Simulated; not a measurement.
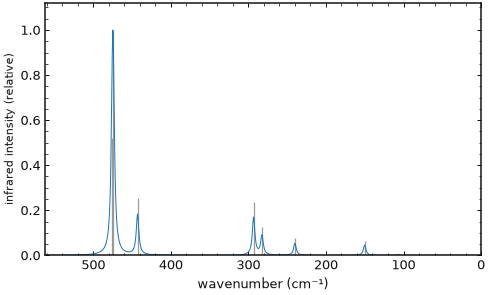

**Figure.** Infrared spectrum of the zone-centre phonons for CdSiP₂, space group I-42d (No. 122). Lines are broadened by Lorentzians of 4 cm⁻¹ full width; the spectrum is scaled to its strongest line. These are zero-field (TO) frequencies; inactive modes don't show.

The strongest infrared line is at 474.4 cm⁻¹, followed by 475.5 (52 % of it), 443.0 (25 % of it) and 293.3 (24 % of it).

How it was computed, with an electronic-structure code: perturbation theory at the zone centre of a relaxed insulator, optical modes (intensities summed over a level), dielectric tensors and Born charges, a negative frequency is imaginary, spin-unpolarised plane waves. Level: PBEsol.

periodic directions 3; potentials PAW; wave cutoff 420 eV; k mesh 6×6×6.

Structure:
```
CELL_PARAMETERS angstrom
-2.82201 2.82201 5.25040
2.82201 -2.82201 5.25040
2.82201 2.82201 -5.25040
ATOMIC_POSITIONS crystal
Cd 0.75000 0.25000 0.50000
Cd 0.00000 0.00000 0.00000
Si 0.50000 0.50000 0.00000
Si 0.25000 0.75000 0.50000
P 0.87500 0.83233 0.45733
P 0.16767 0.62500 0.04267
P 0.37500 0.41767 0.54267
P 0.58233 0.12500 0.95733
```

Note: field response not settled on the k mesh.

The PBEsol phonon run behind this took 7.9 min on 2 threads of AMD EPYC 7R13 (Zen 3), with a peak memory of 3.5 GiB. The command was `dft run input.yaml --threads 2 --pin off --max-ram 29491MiB --backend cpu --events-out ev --progress --plain --runs-dir out`. The host was shared, so the time is rough. The program was a development build.
